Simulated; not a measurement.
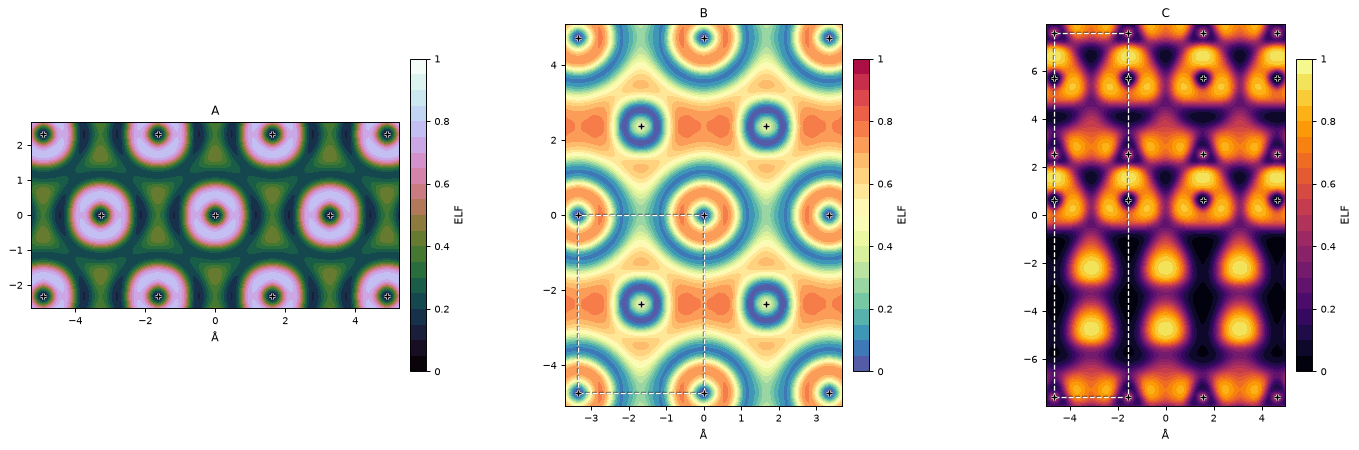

The electron localisation function of 3 systems, each on a plane through atoms (crosses mark nuclei in the plane).

Level of theory: DFT PBEsol, scalar-relativistic, plane waves, PAW.

System 1: SiC, the (100) plane of the conventional cell. Space group P6₃mc; computed pressure about −3 GPa in this cell.

System 2: Nb, the (011) plane of the conventional cell. Space group Im-3m; computed without spin polarisation.

System 3: ScAl, the (101̄) plane of the conventional cell. Space group Pm-3m; a cell that goes back to a database of computed crystals (as listed there, or changed since), not necessarily the ambient phase.

```xyz
2
Lattice="3.3444 0.0000 0.0000 0.0000 3.3444 0.0000 0.0000 0.0000 3.3444" Properties=species:S:1:pos:R:3 pbc="T T T"
Sc    1.6722    1.6722    1.6722
Al    0.0000    0.0000    0.0000
```

Which map belongs to which system?

Answer. Panel A is system 2, Nb: the plane holds Nb. Nb–Nb (2.83 Å): the ELF is about 0.25 at the midpoint (no shared electron pair shows on this line). Panel B is system 3, ScAl: the plane holds Sc and Al. Sc–Al (2.90 Å): the ELF peaks at about 0.60 in the valence shell of Al, 1.0 Å from its nucleus, and is about 0.30 at the midpoint (no shared electron pair shows on this line). Panel C is system 1, SiC: the plane holds Si and C. Si–C (1.90 Å): the ELF peaks at about 0.95 between the atoms (a shared electron pair).

Wall-clock times: PBEsol cell relaxation, 9.7 s on one thread; PBEsol single point (2 runs, 2 to 12 atoms), 13 to 42 s each on 1 to 2 threads. They ran on Arm Neoverse V2 or Intel Xeon Platinum 8488C (Sapphire Rapids). Launch command of the longest: `dft run input.yaml --threads 2 --pin off --max-ram 5120MiB --backend cpu --events-out ev --progress --plain --runs-dir out`. This isn't a like-for-like benchmark. The hosts were shared with other jobs. The program was a development build.
